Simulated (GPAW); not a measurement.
```
Se Zn
1.0
     6.37413    0.00000    0.00000
     0.00000    6.37413    0.00000
     0.00000    0.00000    6.37413
Se Zn
8 4
Direct
  0.39148 0.39148 0.39148
  0.60852 0.89148 0.10852
  0.10852 0.60852 0.89148
  0.89148 0.10852 0.60852
  0.60852 0.60852 0.60852
  0.39148 0.10852 0.89148
  0.89148 0.39148 0.10852
  0.10852 0.89148 0.39148
  0.00000 0.00000 0.00000
  0.00000 0.50000 0.50000
  0.50000 0.00000 0.50000
  0.50000 0.50000 0.00000
```

Space group Pa-3; a cell that goes back to a database of computed crystals (as listed there, or changed since), not necessarily the ambient phase; computed pressure about −4 GPa in this cell.

Level of theory: GPAW 26.7.0, Kohn-Sham DFT of a periodic cell, PBEsol, PAW data sets made by gpaw-setup for the functional.

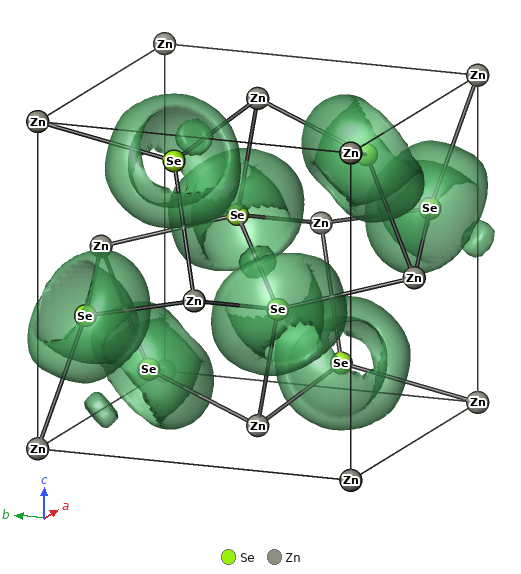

ZnSe$_{2}$. Isosurface of the electron localisation function at 0.65 (green), seen at an oblique angle. Core shells and regions of very low density are left out. Sticks mark near contacts.

> What do the ELF domains correspond to?

The ELF exceeds this value in four regions between bonded Se–Se atoms (shared pairs) and eight regions wrapped around Se (the valence shell of each), counted in one cell of 12 atoms. Regions shared between cells count once. Along the contacts the grid gives the following. Se–Se (2.40 Å): the ELF peaks at about 0.70 between the atoms. Zn–Se (2.68 Å): the ELF peaks at about 0.80 between the atoms.

> Does the calculation give a band gap?

It is gapped, with a Kohn–Sham gap of 0.73 eV on the k-point mesh, an upper bound to the gap of this method.

The PBEsol single point behind this (12 atoms in its input) needed 3.7 min on one thread of Arm Neoverse V2. The host was shared, so the time is rough.
